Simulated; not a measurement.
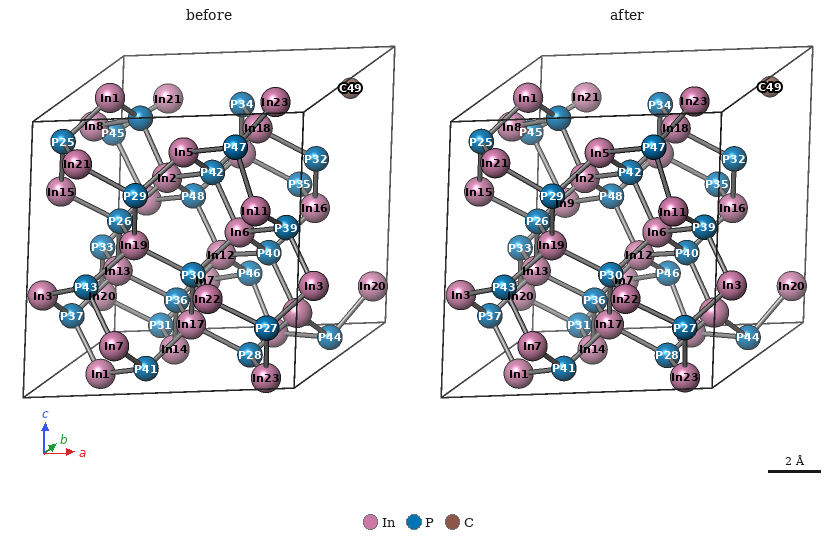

The structure of a defect cell of composition In₂₄P₂₄C (cell charge +2) before (left) and after (right) a relaxation, at one scale.

A ball-and-stick model of the cell of the calculation, seen slightly off an axis.

Case: C interstitial, charge +2, atoms relaxed at the host's cell.

Method: DFT PBE, scalar-relativistic, plane waves, PAW. Set-up: plane-wave cutoff 420 eV; k-point mesh 2 × 2 × 2; occupations gaussian; smearing width 0.01 eV; mesh shifted by (0.5, 0.5, 0.5); no spin polarisation; atoms relaxed in a fixed cell; force threshold 0.025 eV/Å; at most 45 steps.

> What changed between the two?

Over 4 accepted moves (5 points after the start) the energy falls by 91.1 meV per cell of the calculation. The largest force component goes from 0.51 to 0.0085 eV/Å. 1 step only repeated the SCF at the same geometry. The largest moves, 0.091 Å, are those of In and C atoms. By element the largest moves are C 0.091 Å, In 0.090 Å, P 0.037 Å. The cell stays as it was. Among the contacts that change: In–P 2.970 → 3.081 Å, In–P 2.615 → 2.646 Å, In–P 2.612 → 2.592 Å, C–P 1.897 → 1.878 Å. Among the angles between lasting bonds that change: In–P–C 100.2° → 97.4°, In–P–In 109.6° → 107.3°, In–P–C 162.2° → 164.4°. The run took 3.1 min on 4 threads of AMD EPYC 7B13 (Zen 3) (shared host), peak memory 3.3 GiB.

Limits of the set-up: the cell is charged, on a uniform background, and energies carry no finite-size correction.
